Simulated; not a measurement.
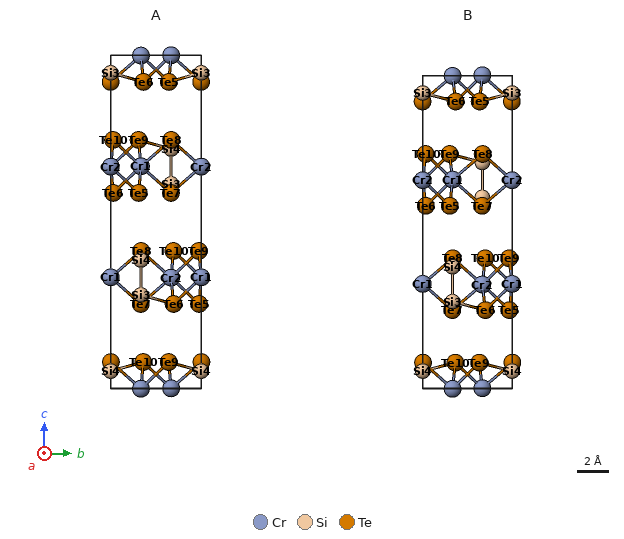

Two geometries of a crystal of CrSiTe3 (set up in R-3), drawn at one scale. One is the start of a relaxation, the other its converged end. Style: ball-and-stick. Shown: the conventional cell (3 times the calculation's cell), along the a axis. Lengths and directions refer to the drawn axes.

Level of theory: DFT PBEsol, scalar-relativistic, plane waves, PAW. Set-up: plane-wave cutoff 420 eV; k-point mesh 6 × 6 × 6; occupations gaussian; smearing width 0.02 eV; collinear spin; cell and atoms relaxed; force threshold 0.005 eV/Å; at most 80 steps.

Q: Which of the two is the end point?

A: Structure B is the relaxed one. Over 5 accepted moves (7 points after the start) the energy falls by 0.156 eV per cell of the calculation. The largest force component goes from 0.25 to 0.0046 eV/Å. Pressure: −2.03 GPa at the start and 0.00 GPa at the end. The line search rejected the trial step at point 1 of the run, counted from 0. At 1 point the geometry stayed and the basis and grid were re-selected for the new cell (energy shift of 3.7 meV per cell of the calculation at most each time). The largest moves relative to the cell, 0.079 Å, are those of Te5, Te6, Te7, Te8, Te9 and Te10. Te9 goes along [0 −2 1]. By element the largest moves are Te 0.079 Å, Si 0.070 Å, Cr 0.011 Å. The volume changes by −8.5 %, with a = b 6.831 → 6.742 Å (−1.3 %), c 21.773 → 20.454 Å (−6.1 %). Near-neighbour distances that change, for instance: Cr1–Te10 2.796 → 2.733 Å, Cr1–Te5 2.793 → 2.735 Å. The space group stays R-3 (No. 148). Cost: 8.6 min on 2 threads of Intel(R) Xeon(R) Platinum 8488C (Sapphire Rapids), with other jobs on the host, peak memory 1.7 GiB.
